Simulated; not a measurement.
# A point defect in ZnInGaO4: what the electrons do

Supercell: a = 5.82 Å, b = 8.93 Å, c = 10.08 Å, α = 90.00°, β = 90.00°, γ = 102.55°.

These are results of DFT PBE, scalar-relativistic, plane waves, PAW, not measurements.

Core electrons are frozen (PAW), so the maps are meaningful between the atoms, not at the nuclei.

Part 1: The defect

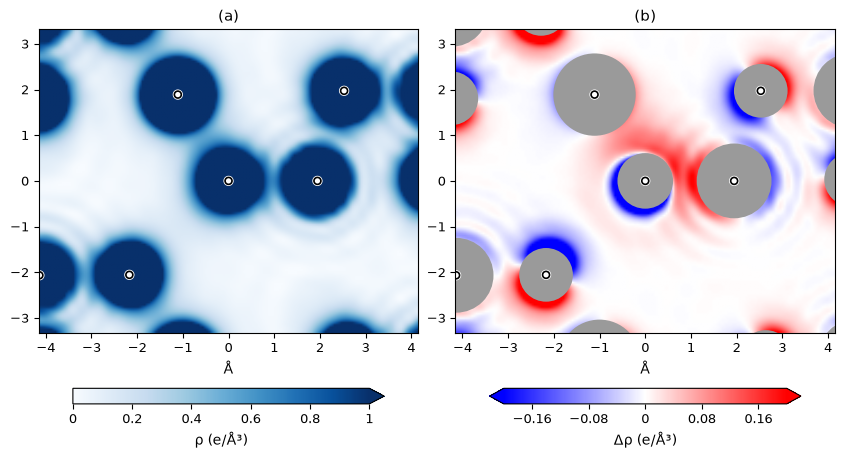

A point defect in ZnInGaO4, in a 42-site supercell (relaxed): (a) valence pseudo-density and (b) its difference from the perfect crystal, on a plane through the defect site (centre) and two of its neighbours; periodic copies of the defect may show near the edges. Circles mark nuclei; grey discs cover the cores in (b).

Host space group R3m; k mesh 2×2×1, Gaussian smearing of 0.05 eV; spin-polarised. The host cell comes from a database of computed structures, not from a measurement. Periodic copies of the defect are only 5.8 Å apart, so its states may overlap. The defect started at one place with small seeded moments; other sites and spin states weren't tried.

> Which defect is it: interstitial H, N on an oxygen site or an oxygen vacancy?

N on an oxygen site: the site holds an atom whose density differs from that of its host twins. Counted by group (filled d shells left out), the cell holds 1 valence electron fewer than the perfect one.

Part 2: Spin

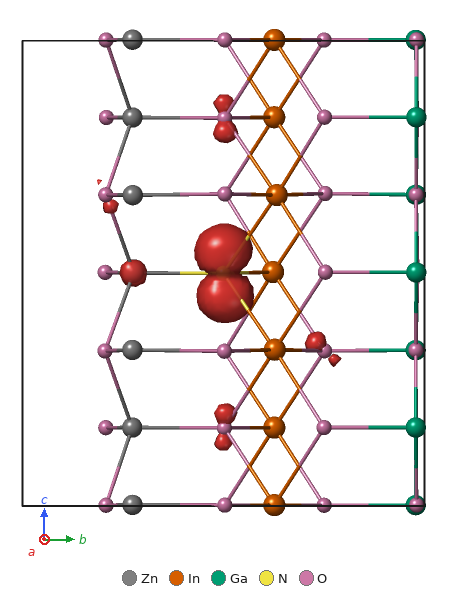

*N on an oxygen site in ZnInGaO4 (42-site supercell, relaxed). Spin density (up less down): red surfaces at +0.08, none at −0.08 e/Å³, in the supercell (defect at the centre) seen along the a axis.*

> How large is the moment, and where does it sit?

The supercell carries 1.0 μB.
The unpaired spin is localised: about 90 % of it stands above the even share that like atoms far from the site hold, and about 65 % lies on the five atoms within 2.3 Å of the site, out of 42. The largest shares are on the N atom at the site (55 %) and two O atoms 3.4 Å from the site (10 % together).
Shares are sums over atomic cells sized by the Bader volumes, so neighbours' cells catch the tails of the central atom's orbitals, and their own moments can be near zero or opposite.

Part 3: States near the Fermi level

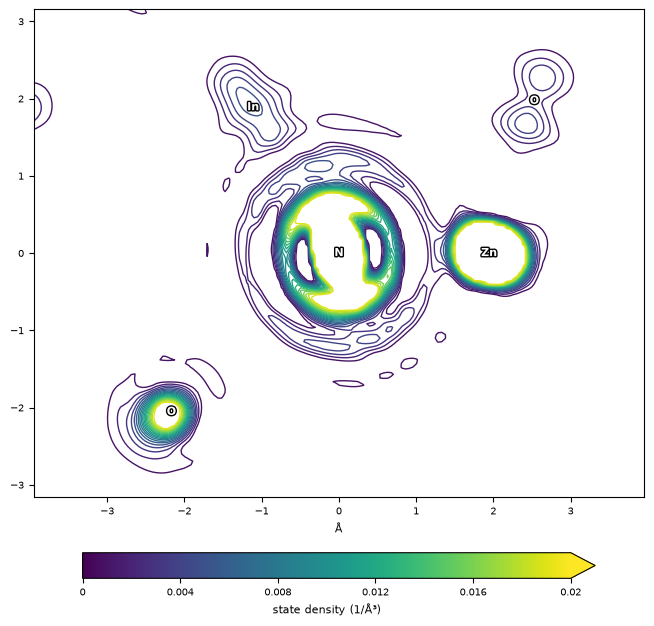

N on an oxygen site in ZnInGaO4 (42-site supercell, relaxed). Density of the Kohn–Sham states between +0.08 and +0.69 eV from the Fermi level (set midway between the highest filled and lowest empty level), scaled to one electron: a map on a plane through the defect site (centre) and two of its neighbours; periodic copies of the defect may show near the edges.

> Describe this state.

The state is localised: about 85 % of it stands above the even share that like atoms far from the site hold, and about 60 % lies on the five atoms within 2.3 Å of the site, out of 42. The largest shares are on the N atom at the site (45 %) and two O atoms 3.4 Å from the site (10 % together).
- Shares are sums over atomic cells sized by the Bader volumes.
- Projected on a minimal set of atomic orbitals, a measure other than the cells, its character is N 2p (50 %) and O 2p (40 %).
- The window holds 1 spin-orbital, empty, all of one spin.
- The perfect supercell's gap on this k mesh is 1.1 eV (semilocal functionals narrow gaps, and a coarse mesh can miss the band edges).

Part 4: Changing the charge

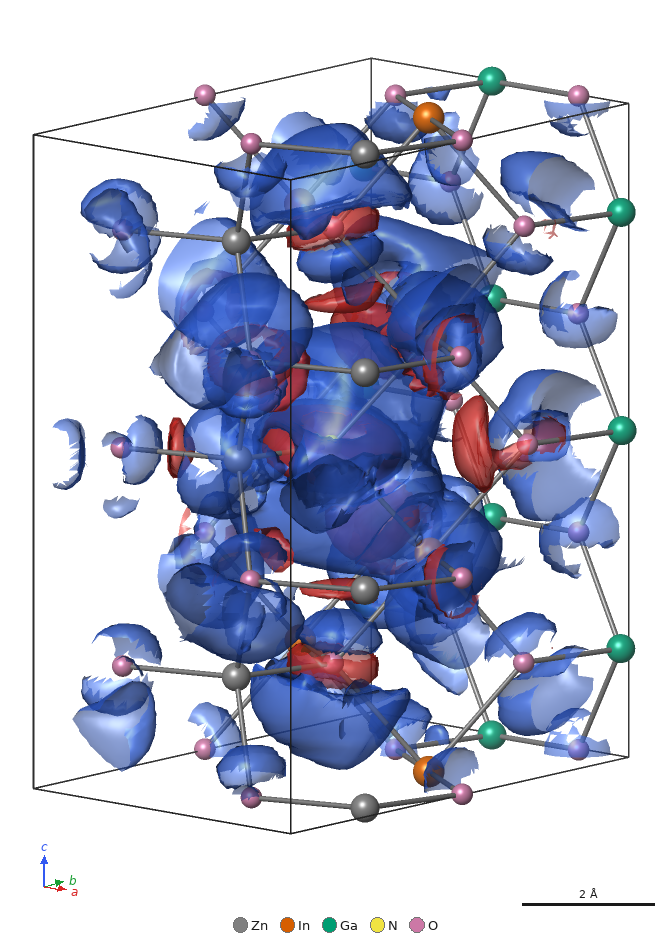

N on an oxygen site in ZnInGaO4 (42-site supercell, charge −1 at the neutral defect's positions). Change of density from the neutral defect, for each electron added, positive where density is gained: blue surfaces at +0.003 and red ones at −0.003 1/Å³, in the supercell (defect at the centre) seen at an oblique angle (the regions close to the nuclei are left out). Cores are masked to 0.8 Å (Zn), 0.9 Å (In), 0.8 Å (Ga), 0.6 Å (N) and 0.6 Å (O).

Host space group R3m; k mesh 2×2×1, Gaussian smearing of 0.05 eV; spin-polarised; the charge is compensated by a uniform background, with no correction for the cell's size. The host cell comes from a database of computed structures, not from a measurement. Periodic copies of the defect are only 5.8 Å apart, so its states may overlap. The defect started at one place with small seeded moments; other sites and spin states weren't tried.

> Where does the charge come from or go?

The map is the change of the whole density, so it holds the host's screening as well as the carrier: about 35 % of it stands above the even share that like atoms far from the site hold, and about 30 % lies on the five atoms within 2.3 Å of the site, out of 42. The largest shares are on the N atom at the site (20 %).
- Shares are sums over atomic cells sized by the Bader volumes.
- The moment goes from 1.0 to 0.0 μB.
- The moment changes by about one μB, so the electron added is of one spin; this alone doesn't say whether it belongs to the defect or to a host band.

Timing: 5 timed runs behind this (inputs of 42 atoms) took 20 s to 4.5 min of wall time each (median 4.1 min), on 4 threads of Arm Neoverse N1. Launch command: `dft run input.yaml --threads 4 --pin off --max-ram 10240MiB --backend cpu --events-out ev --progress --plain --runs-dir out`. The machines were shared, so the times are rough. The program was a development build.
